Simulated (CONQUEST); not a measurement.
## Energy of BaH2 along an even scaling of the cell

System: BaH2 (P6₃/mmc, 12 atoms in the cell).
Method: Kohn-Sham DFT of a periodic cell, PBEsol, PseudoDojo NC PBEsol, no spin polarisation (CONQUEST 1.3).

The 7 runs differ only in the geometry, by an even scaling of the cell at fixed fractional positions. The structure derives from a Materials Project entry.

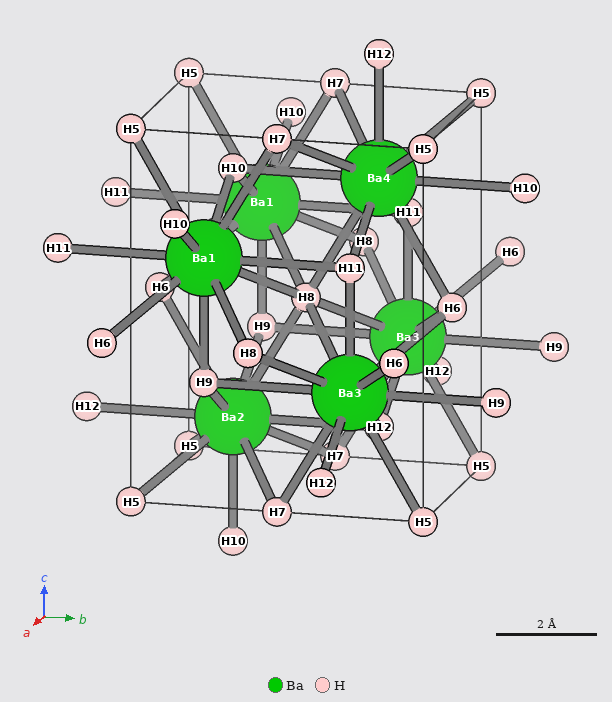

Figure 1. The structure of run 4 (ball-and-stick view of the cell of the calculation, seen slightly off an axis; bonded neighbours outside the cell are drawn too; atoms are numbered from 1 in the order of the input). An atom can appear more than once, as a periodic image.

**Input of run 4**
```
IO.Title BaH2
IO.Coordinates coords.dat
IO.FractionalAtomicCoords T
IO.Iprint 2
IO.Iprint_init 1
General.NumberOfSpecies 2
General.PseudopotentialType hamann
AtomMove.TypeOfRun static
AtomMove.FullStress T
Grid.PointsAlongX 48
Grid.PointsAlongY 60
Grid.PointsAlongZ 80
DM.SolutionMethod diagon
Diag.MPMesh T
Diag.GammaCentred T
Diag.MPMeshX 6
Diag.MPMeshY 5
Diag.MPMeshZ 4
Diag.kT 0.00183747
minE.SCTolerance 1e-6
SC.MaxIters 100
IO.AtomChargeOutput T
%block ChemicalSpeciesLabel
1 137.330 Ba
2 1.010 H
%endblock
```

Command:
```bash
OMP_NUM_THREADS=1 Conquest
```

Lattice vectors (Å) and fractional positions of run 4:
```
   4.462025    0.000000    0.000000
   0.000000    6.055293    0.000000
   0.000000    0.000000    7.728454
Ba  0.000000  0.250000  0.666667
Ba  0.500000  0.250000  0.166667
Ba  0.000000  0.750000  0.333333
Ba  0.500000  0.750000  0.833333
H   0.000000  0.000000  0.000000
H   0.500000  0.000000  0.500000
H   0.000000  0.500000  0.000000
H   0.500000  0.500000  0.500000
H   0.000000  0.250000  0.333333
H   0.500000  0.250000  0.833333
H   0.000000  0.750000  0.666667
H   0.500000  0.750000  0.166667
```

Run 2 has the same physical settings and fractional positions; its lattice vectors (Å) are:
```
   4.401720    0.000000    0.000000
   0.000000    5.973454    0.000000
   0.000000    0.000000    7.624003
```

**Results, with one run withheld**

| run | volume per atom (Å³) | free energy per atom, from the lowest run given (meV) | pressure (GPa) | gap on the mesh (eV) |
| --- | --- | --- | --- | --- |
| 1 | 16.357 | 0.00 | 0.71 | 1.52 |
| 2 | 16.705 | ? | ? | ? |
| 3 | 17.053 | 0.60 | −0.89 | 1.50 |
| 4 | 17.401 | 3.31 | −1.59 | 1.49 |
| 5 | 17.749 | 7.40 | −2.17 | 1.48 |
| 6 | 18.097 | 12.68 | −2.73 | 1.47 |
| 7 | 18.445 | 19.21 | −3.29 | 1.46 |

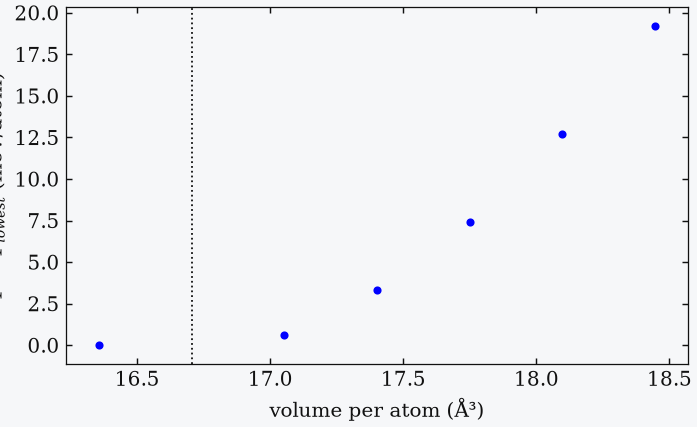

Figure 2. Free energy per atom of the runs given; the dotted line marks run 2.

What should run 2 give?

A cubic polynomial in V^(−2/3) (the Birch–Murnaghan form), fitted to the 6 runs given, misses them by at most 0.03 meV per atom. With x = V^(−2/3) − 0.14839 Å⁻², it reads F = 4.2602 − 1915.9 x + 1.9096e+05 x² − 2.0468e+05 x³ (meV per atom). At run 2 it gives −0.54 meV per atom, and the run itself gives −0.56. The slope of the fit gives a pressure −dF/dV of −0.15 GPa there, and the run prints −0.16 GPa. The fit has its minimum at 16.636 Å³ per atom, where V d²F/dV² gives 37.9 GPa. Cell shape and fractional positions are held, so this is the stiffness under even scaling; the relaxed bulk modulus wasn't computed. The gap on the mesh goes, without turning, from 1.52 eV in run 1 to 1.46 eV in run 7; run 2 has 1.51 eV. These are gaps of this functional on this mesh, which can miss the band edges; they aren't the measured gap.

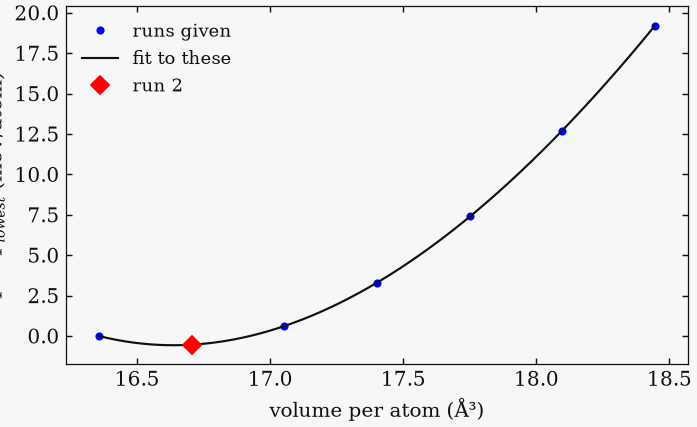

Figure 3. The fit and the withheld run.

**Some lines of the output (run 2)**
```
[...]
      Using Fermi-Dirac smearing
          DFT Total Energy                 :      -117.080855044412402 Ha
          DFT Total Energy                 :      -117.152552962939524 Ha
          DFT Total Energy                 :      -117.154432542024765 Ha
          DFT Total Energy                 :      -117.154441982936731 Ha
          DFT Total Energy                 :      -117.154443250607116 Ha
          DFT Total Energy                 :      -117.154443280563328 Ha
          DFT Total Energy                 :      -117.154443285250437 Ha
      |* DFT total energy        =      -117.154443285250437 Ha
    force: Average pressure:     -0.15938920 GPa
```

Notes: With a small basis of atomic orbitals these values can differ much from converged plane-wave results.

Time and hardware: 7 timed runs behind this (PBEsol equation of state) took 91 s to 2 min of wall time each (median 99 s), on one thread of Intel Xeon 6975P-C (Granite Rapids). The hosts were shared with other jobs.
